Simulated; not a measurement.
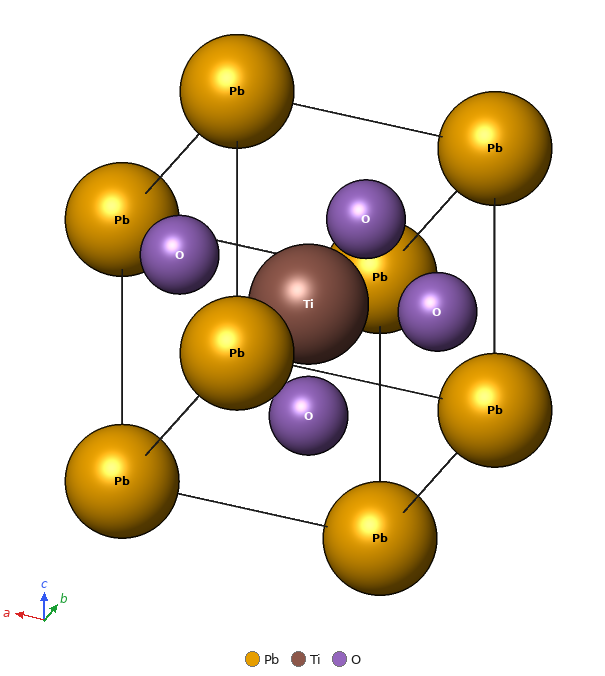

A spheres-only rendering, viewed from a general direction. The wireframe shows the conventional unit cell.

TiPbO₃, space group P4mm (No. 99), a = 3.86 Å, b = 3.86 Å, c = 4.13 Å, α = 90.00°, β = 90.00°, γ = 90.00°.

The numbers come from DFT, PAW plane waves, r2SCAN, using an energy cutoff of 500 eV, the zone sampled with 7×7×6 points, cold smearing of 0.24 eV, no spin polarisation.

What is the band gap, if any?

Answer. A semiconductor at this level, with a gap of 2.16 eV on the k-mesh (the true edges may lie between mesh points, so the gap can be somewhat smaller).

How far is the cell from zero pressure?

Answer. The computed pressure is 5.5 GPa (compressed: it would expand).

Shown is a measured structure from the Crystallography Open Database, scaled to 97.3 % of the listed volume, as it stood before any relaxation. It was run through an electronic-structure code as a DFT input.

At this level of theory the cell isn't at rest (compressed, at 6 GPa), so its distances can differ from those at equilibrium, the more so the softer the solid.

Time and hardware: the run behind this (5 atoms in its input) took 55 s (wall time) on one thread (processor not recorded). The program was a development build.
